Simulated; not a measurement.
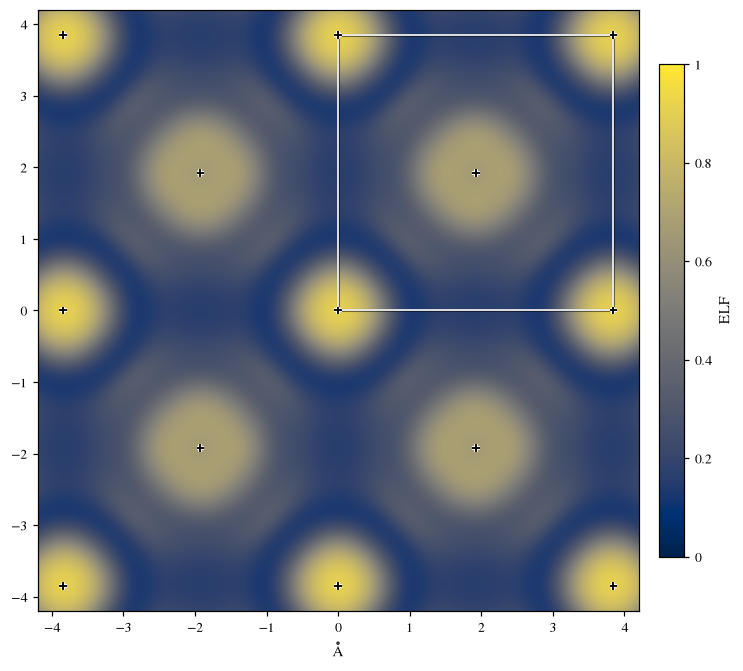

The ELF on a plane through atoms (crosses mark nuclei in the plane).

All numbers below come from DFT, PBEsol, PAW with the program's default frozen-core files, scalar-relativistic.

Candidates:
A. NiBi, a = 3.92 Å, b = 3.92 Å, c = 4.99 Å, α = 90.00°, β = 90.00°, γ = 120.00°. Space group P6₃/mmc; a structure from a database of computed crystals, not necessarily the ambient phase; computed pressure about 19 GPa in this cell; computed without spin polarisation.
B. MnPt$_{3}$, a = 3.85 Å, b = 3.85 Å, c = 3.85 Å, α = 90.00°, β = 90.00°, γ = 90.00°. Space group Pm-3m; computed pressure about −5 GPa in this cell; computed without spin polarisation.
C. Fe, a = 2.35 Å, b = 4.07 Å, c = 4.46 Å, α = 62.91°, β = 74.76°, γ = 90.00°. Space group P6₃/mmc; computed pressure about 32 GPa in this cell; computed without spin polarisation.

Which candidate gave the map?

Answer. Candidate B: MnPt$_{3}$ on the (010) plane of the conventional cell, which holds Mn and Pt. Mn–Pt (2.72 Å): the ELF is about 0.35 at the midpoint.

Time and hardware: 3 timed runs behind this (inputs of 4 atoms) needed 3.5 to 5.2 s of wall time each, on 2 threads of various AMD EPYC and Intel Xeon processors. The hosts were shared with other jobs. The program was a development build.
